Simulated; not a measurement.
# SrMoO3 (Pm-3m): equation of state

Aim: the bulk modulus of SrMoO3 (Pm-3m) from energies at several volumes around the relaxed one.

Method: DFT PBE, scalar-relativistic, plane waves, PAW.

Spin polarisation is switched off on purpose.

**1. The structure to begin with**

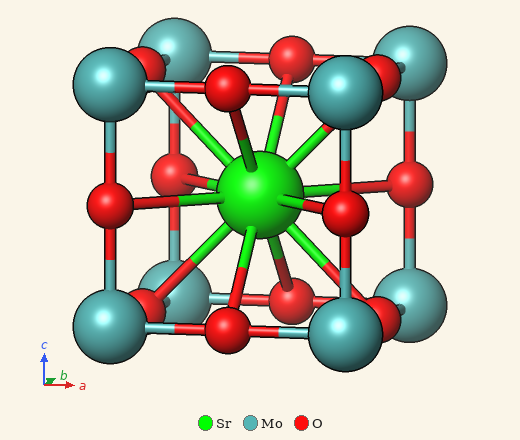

Start, viewed slightly off an axis; strontium green, molybdenum teal, oxygen red. Atoms on the faces are drawn again on the opposite ones.

Structure file:

```
Sr Mo O
1.0
     3.99543    0.00000    0.00000
     0.00000    3.99543    0.00000
     0.00000    0.00000    3.99543
Sr Mo O
1 1 3
Direct
  0.50000 0.50000 0.50000
  0.00000 0.00000 0.00000
  0.50000 0.00000 0.00000
  0.00000 0.50000 0.00000
  0.00000 0.00000 0.50000
```

This cell comes from an earlier session at PBE: 12.756 Å³/atom at 0.00 GPa, on a 8×8×8 mesh.

Volume factors to run: 0.980, 1.020, 0.960, 1.040.

**2. At 0.980 of the relaxed volume**

Contents of input.yaml:

```yaml
crystal:
  lattice:
    - [3.9686098771, 0.0, 0.0]
    - [0.0, 3.9686098771, 0.0]
    - [0.0, 0.0, 3.9686098771]
  atoms:
    - { symbol: Sr, position: [0.5, 0.5, 0.5] }
    - { symbol: Mo, position: [0.0, 0.0, 0.0] }
    - { symbol: O, position: [0.5, 0.0, 0.0] }
    - { symbol: O, position: [0.0, 0.5, 0.0] }
    - { symbol: O, position: [0.0, 0.0, 0.5] }
basis:
  ecutwfc: 420
  ecutrho_ratio: 4
kpoints:
  mp_grid: { grid: [8, 8, 8] }
hamiltonian:
  xc: pbe
scf:
  occupations: { method: gaussian, width: 0.05 }
output:
  forces: true
  stress: true
  eigenvalues: true
```

Command:

```sh
> dft run input.yaml --threads 1 --pin off --max-ram 2560MiB --backend cpu --events-out ev --progress --plain --runs-dir out
```

Log, cut to the lines that bear on the results:

```text
Warning: RAYON_NUM_THREADS=1 ignored (pool sized by the plan → 1); use --threads N
[...]
Pseudopotentials: kind: paw
Pseudopotential: Sr, paw, valence charge 10, recommended cutoff 420 eV (normal), Sr.paw
Pseudopotential: Mo, paw, valence charge 14, recommended cutoff 420 eV (normal), Mo.paw
Pseudopotential: O, paw, valence charge 6, recommended cutoff 420 eV (normal), O.paw
Functional definition: PBE
[...]
Crystal: 5 atoms, lattice volume = 62.505 Å³
Basis set: ecut = 420 eV, 1213 PW (Γ), exchange–correlation on 54×54×54 points (8 copies of the dense FFT grid, shifted against one another)
Bands: 26, of which v1, the nominal top of the filled ones, is band 21 counted from 1 (20 counted from 0)
Symmetry: 48 space group operations
Space group: Pm-3m (ITA 221), of the structure as read, at distance tolerance 4.0e-5 Å
k-points: 35 of 512
[...]
SCF iter   1: F=—  HF=-10207.079483 eV  |F-HF|=—  |Δ(HF+E_count)|=         —  Δρ=1.94e-3  dr2=5.25e-4  ethr=1.77e-3  ⟨swp⟩=7.7  Hψ=4578  notcnv=0
[...]
SCF iter   7: F=-10207.081987 eV  HF=-10207.081987 eV  |F-HF|=6.11e-8  |Δ(HF+E_count)|=   2.67e-7  Δρ=8.63e-6  dr2=7.81e-8  ethr=2.38e-10  ⟨swp⟩=7.1  Hψ=4605  notcnv=0
[...]
SCF converged after 7 iterations
Free energy (F): -10207.081987 eV
[...]
E sigma→0 (E₀):  -10207.081329 eV
Entropy (-TS):   -0.001316 eV (-0.263 meV/atom)
Fermi energy:    13.993428 eV
[...]
--- Forces (eV/Å), atoms counted from 1 ---
  atom   1  Sr    -0.00000000     0.00000000    -0.00000000
  atom   2  Mo    -0.00000000     0.00000000     0.00000000
  atom   3  O      0.00000000    -0.00000000    -0.00000000
  atom   4  O      0.00000000     0.00000000    -0.00000000
  atom   5  O      0.00000000     0.00000000     0.00000000
[...]
--- Stress (GPa, compression-positive) ---
        3.877127       0.000000       0.000000
        0.000000       3.877127      -0.000000
       -0.000000      -0.000000       3.877127
  P = ⅓ Tr σ = 3.8771 GPa (38.771 kbar)
--- Band table (eV; the first three rows and the last of 35) ---
  k-point 0: bands = ["-48.7692", "-22.9368", "-22.9368", "-22.9368", "-22.0827", "-6.7228", "-6.0661", "-6.0661", "-4.0664", "-4.0664", "-4.0664", "8.1097", "8.1097", "8.1097", "9.4028", "9.4028", "9.4028", "10.0578", "10.0578", "10.0578", "12.0028", "12.0028", "12.0028", "15.7802", [...]
[...]
```

Wall time 8.8 s (1 thread of AMD EPYC (Zen 3), shared host); peak memory 0.37 GiB.

In short: volume 12.501 Å³/atom, pressure 3.88 GPa, metallic.

**3. Scaling the volume by 1.020**

Changes to input.yaml since step 2:

```diff
@@ -2,5 +2,5 @@
   lattice:
-    - [3.9686098771, 0.0, 0.0]
-    - [0.0, 3.9686098771, 0.0]
-    - [0.0, 0.0, 3.9686098771]
+    - [4.0218861656, 0.0, 0.0]
+    - [0.0, 4.0218861656, 0.0]
+    - [0.0, 0.0, 4.0218861656]
   atoms:
```

Command:

```sh
> dft run input.yaml --threads 1 --pin off --max-ram 2560MiB --backend cpu --events-out ev --progress --plain --runs-dir out
```

Log, cut to the lines that bear on the results:

```text
Warning: RAYON_NUM_THREADS=1 ignored (pool sized by the plan → 1); use --threads N
[...]
[... 5 set-up lines as earlier in the session ...]
[...]
Crystal: 5 atoms, lattice volume = 65.056 Å³
Basis set: ecut = 420 eV, 1309 PW (Γ), exchange–correlation on 54×54×54 points (8 copies of the dense FFT grid, shifted against one another)
Bands: 26, of which v1, the nominal top of the filled ones, is band 21 counted from 1 (20 counted from 0)
[... 2 set-up lines as earlier in the session ...]
k-points: 35 of 512
[...]
SCF converged after 7 iterations
Free energy (F): -10207.083038 eV
[...]
E sigma→0 (E₀):  -10207.082340 eV
Entropy (-TS):   -0.001398 eV (-0.280 meV/atom)
Fermi energy:    13.259314 eV
[...]
--- Forces (eV/Å), atoms counted from 1 ---
  atom   1  Sr    -0.00000000     0.00000000     0.00000000
  atom   2  Mo    -0.00000000    -0.00000000     0.00000000
  atom   3  O      0.00000000    -0.00000000     0.00000000
  atom   4  O      0.00000000    -0.00000000     0.00000000
  atom   5  O      0.00000000    -0.00000000    -0.00000000
[...]
--- Stress (GPa, compression-positive) ---
       -3.480483       0.000000       0.000000
        0.000000      -3.480483       0.000000
        0.000000       0.000000      -3.480483
  P = ⅓ Tr σ = -3.4805 GPa (-34.805 kbar)
--- Band table (eV; the first three rows and the last of 35) ---
  k-point 0: bands = ["-49.5039", "-23.6329", "-23.6329", "-23.6329", "-22.8040", "-7.1589", "-6.5091", "-6.5091", "-4.7742", "-4.7742", "-4.7742", "7.5469", "7.5469", "7.5469", "8.8983", "8.8983", "8.8983", "9.4733", "9.4733", "9.4733", "11.3794", "11.3794", "11.3794", "14.8520", [...]
[...]
```

It took 8.2 s on 1 thread of AMD EPYC (Zen 3), shared host; peak memory 0.37 GiB.

Read off: volume 13.011 Å³/atom, pressure -3.48 GPa, no gap.

**4. At 0.960 of the relaxed volume**

Changes to input.yaml since step 3:

```diff
@@ -2,5 +2,5 @@
   lattice:
-    - [4.0218861656, 0.0, 0.0]
-    - [0.0, 4.0218861656, 0.0]
-    - [0.0, 0.0, 4.0218861656]
+    - [3.9414267645, 0.0, 0.0]
+    - [0.0, 3.9414267645, 0.0]
+    - [0.0, 0.0, 3.9414267645]
   atoms:
```

Command:

```sh
> dft run input.yaml --threads 1 --pin off --max-ram 2560MiB --backend cpu --events-out ev --progress --plain --runs-dir out
```

Log, cut to the lines that bear on the results:

```text
Warning: RAYON_NUM_THREADS=1 ignored (pool sized by the plan → 1); use --threads N
[...]
[... 5 set-up lines as earlier in the session ...]
[...]
Crystal: 5 atoms, lattice volume = 61.229 Å³
Basis set: ecut = 420 eV, 1213 PW (Γ), exchange–correlation on 54×54×54 points (8 copies of the dense FFT grid, shifted against one another)
Bands: 26, of which v1, the nominal top of the filled ones, is band 21 counted from 1 (20 counted from 0)
[... 1 set-up line as earlier in the session ...]
Space group: Pm-3m (ITA 221), of the structure as read, at distance tolerance 3.9e-5 Å
k-points: 35 of 512
[...]
SCF converged after 7 iterations
Free energy (F): -10207.034174 eV
[...]
E sigma→0 (E₀):  -10207.033534 eV
Entropy (-TS):   -0.001278 eV (-0.256 meV/atom)
Fermi energy:    14.380133 eV
[...]
--- Forces (eV/Å), atoms counted from 1 ---
  atom   1  Sr    -0.00000000     0.00000000     0.00000000
  atom   2  Mo    -0.00000000    -0.00000000    -0.00000000
  atom   3  O     -0.00000000    -0.00000000     0.00000000
  atom   4  O      0.00000000     0.00000000    -0.00000000
  atom   5  O      0.00000000    -0.00000000     0.00000000
[...]
--- Stress (GPa, compression-positive) ---
        8.209791      -0.000000      -0.000000
        0.000000       8.209791       0.000000
        0.000000       0.000000       8.209791
  P = ⅓ Tr σ = 8.2098 GPa (82.098 kbar)
--- Band table (eV; the first three rows and the last of 35) ---
  k-point 0: bands = ["-48.3810", "-22.5704", "-22.5704", "-22.5704", "-21.7038", "-6.4896", "-5.8321", "-5.8321", "-3.6950", "-3.6950", "-3.6950", "8.4112", "8.4112", "8.4112", "9.6696", "9.6696", "9.6696", "10.3692", "10.3692", "10.3692", "12.3311", "12.3311", "12.3311", "16.2692", [...]
[...]
```

It took 8.8 s on 1 thread of AMD EPYC (Zen 3), shared host; peak memory 0.36 GiB.

In short: volume 12.246 Å³/atom, pressure 8.21 GPa, a metal on this mesh.

**5. Volume × 1.040**

Changes to input.yaml since step 4:

```diff
@@ -2,5 +2,5 @@
   lattice:
-    - [3.9414267645, 0.0, 0.0]
-    - [0.0, 3.9414267645, 0.0]
-    - [0.0, 0.0, 3.9414267645]
+    - [4.0480030413, 0.0, 0.0]
+    - [0.0, 4.0480030413, 0.0]
+    - [0.0, 0.0, 4.0480030413]
   atoms:
```

Command:

```sh
> dft run input.yaml --threads 1 --pin off --max-ram 2560MiB --backend cpu --events-out ev --progress --plain --runs-dir out
```

Log, cut to the lines that bear on the results:

```text
Warning: RAYON_NUM_THREADS=1 ignored (pool sized by the plan → 1); use --threads N
[...]
[... 5 set-up lines as earlier in the session ...]
[...]
Crystal: 5 atoms, lattice volume = 66.332 Å³
Basis set: ecut = 420 eV, 1309 PW (Γ), exchange–correlation on 60×60×60 points (8 copies of the dense FFT grid, shifted against one another)
Bands: 26, of which v1, the nominal top of the filled ones, is band 21 counted from 1 (20 counted from 0)
[... 2 set-up lines as earlier in the session ...]
k-points: 35 of 512
[...]
SCF converged after 8 iterations
Free energy (F): -10207.042614 eV
[...]
E sigma→0 (E₀):  -10207.041896 eV
Entropy (-TS):   -0.001436 eV (-0.287 meV/atom)
Fermi energy:    12.910768 eV
[...]
--- Forces (eV/Å), atoms counted from 1 ---
  atom   1  Sr    -0.00000000     0.00000000    -0.00000000
  atom   2  Mo    -0.00000000     0.00000000    -0.00000000
  atom   3  O      0.00000000    -0.00000000     0.00000000
  atom   4  O      0.00000000     0.00000000     0.00000000
  atom   5  O      0.00000000     0.00000000    -0.00000000
[...]
--- Stress (GPa, compression-positive) ---
       -6.596131       0.000000      -0.000000
        0.000000      -6.596131       0.000000
       -0.000000       0.000000      -6.596131
  P = ⅓ Tr σ = -6.5961 GPa (-65.961 kbar)
--- Band table (eV; the first three rows and the last of 35) ---
  k-point 0: bands = ["-49.8518", "-23.9635", "-23.9635", "-23.9635", "-23.1476", "-7.3633", "-6.7189", "-6.7189", "-5.1116", "-5.1116", "-5.1116", "7.2846", "7.2846", "7.2846", "8.6601", "8.6601", "8.6601", "9.1998", "9.1998", "9.1998", "11.0832", "11.0832", "11.0832", "14.4146", [...]
[...]
```

Run time: 8.5 s. Hardware: 1 thread of AMD EPYC (Zen 3), shared host; peak memory 0.37 GiB.

Result: volume 13.266 Å³/atom, pressure -6.60 GPa, a metal on this mesh.

**6. Energy and pressure against volume**

Energies have the smearing extrapolated to zero and count from the lowest point.

```
volume (Å³/atom)  energy (meV/atom)  pressure (GPa)  gap (eV)
          12.246              12.60            8.21     metal
          12.501               3.04            3.88     metal
          12.756               0.00            0.00     metal
          13.011               2.84           -3.48     metal
          13.266              10.93           -6.60     metal
```

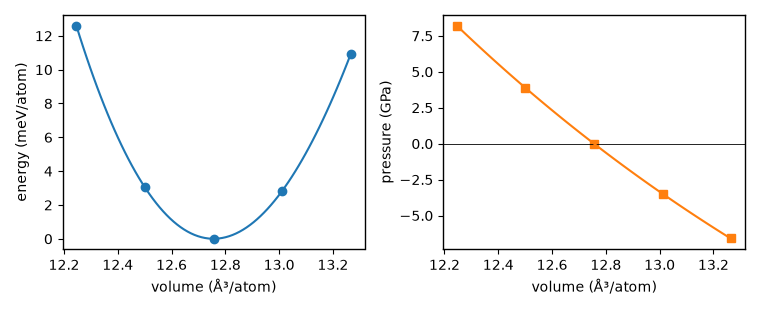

Energy and pressure against volume; lines are the Birch–Murnaghan fit to the energies.

**7. What came out**

| quantity | value |
| --- | --- |
| V0 | 12.756 Å³/atom |
| B0 | 184 GPa |
| B0′ | 4.4 |
| scatter of the fit | 0.003 meV/atom |

**Reading.** A third-order Birch–Murnaghan fit puts the minimum at 12.76 Å³/atom with a bulk modulus of 184 GPa. One per cent of compression takes about 1.8 GPa. These are values at 0 K without zero-point motion.
